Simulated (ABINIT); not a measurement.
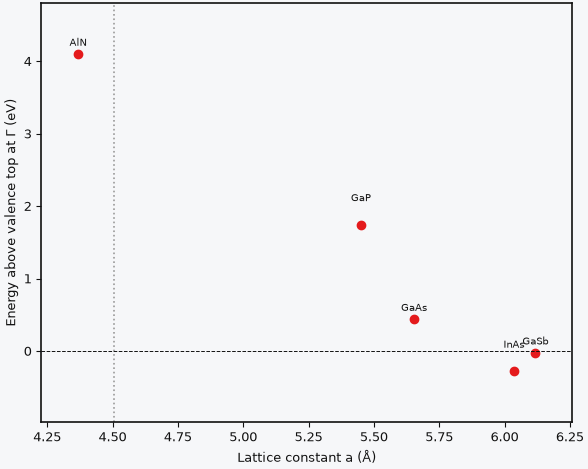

Lowest conduction level at Γ, counted from the valence-band top at Γ, for six zincblende crystals against the lattice constant, each in its database cell. A negative value at Γ means that the s-like level, then filled, lies under the p-like triplet: the bands are inverted and there is no gap. All by ABINIT with PBEsol, without spin-orbit coupling, no moments; potentials: JTH PAW PBE v2.0.

```
compound  a (Å)    k mesh  Γ (eV)  smallest gap found (eV)
     AlN  4.368  13×13×13    4.10                     3.25
     GaP  5.451  10×10×10    1.74                     1.48
    GaAs  5.654  10×10×10    0.44                     0.44
    InAs  6.036  10×10×10   −0.28                     none
    GaSb  6.118  10×10×10   −0.02                     none
```

GaN (a = 4.507 Å, dotted line) is left out. Estimate its value at Γ.

A straight line through the other values at Γ gives 3.76 eV. The run gives 1.66 eV at Γ, so the line misses by 2.10 eV: a straight line in the lattice constant doesn't capture this level.

Does the value at Γ follow the lattice constant?

Loosely: it tends to fall by about 1.9 eV per Å (correlation −0.88). More than one element changes from compound to compound, so size isn't the only cause. The lowest value is −0.28 eV (InAs) and the highest 4.10 eV (AlN).

The PAW data sets were made with another functional. Spin-orbit coupling is left out, which matters for Sb, In and As. LDA, GGA and most meta-GGA functionals understate gaps. The usual form of AlN is wurtzite. The usual form of GaN is wurtzite. GaP: measured GaP has its conduction bottom near X; the order of its valleys hangs on the functional and the volume. Measured InAs has a positive gap at its own volume; this functional understates it. Measured GaSb has a positive gap at its own volume; this functional understates it. The cells aren't all at rest for this functional, so they lie at different pressures. In AlN and GaP the smallest gap lies off the points plotted.

Timing: 6 timed runs behind this (PBEsol single point; inputs of 2 atoms) took 25 to 46 s of wall time each (median 37 s), on one thread of Arm Neoverse V1 or Arm Neoverse V2. Launch command: `abinit run.abi > log 2>&1`. The hosts were shared, so the times are rough.
